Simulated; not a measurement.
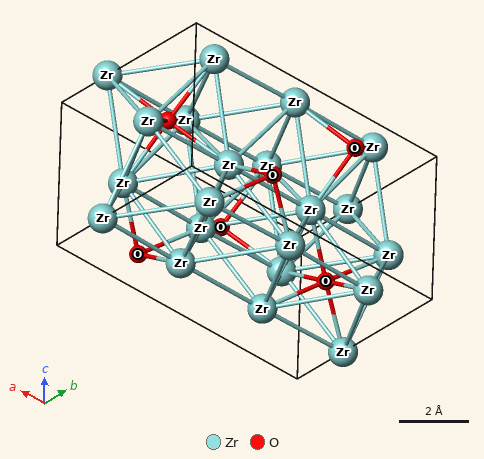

An orthographic ball-and-stick view of the structure, from a general direction. Lines trace the edges of the conventional unit cell.

The lattice constants are a = 9.79 Å, b = 5.65 Å, c = 5.19 Å, α = 90.00°, β = 92.15°, γ = 90.00°.

The composition is Zr₃O.

**Lattice type?**

Base-centred monoclinic.

**State the space group and its number.**

C2 (No. 5), with Zr on 2a, Zr on 4c, Zr on 4c, Zr on 2b and O on 4c.

Provenance: a structure as deposited in the Crystallography Open Database. The cell was then strained or its atoms displaced on purpose. A calculation with the program used it as input.

Cost: the r2SCAN single point behind this (8 atoms in its input) took 2.4 min of wall time on 2 threads of virtual AMD Turin (Zen 5), with a peak memory of 2.2 GiB. The host was shared with other jobs. The program was a development build.
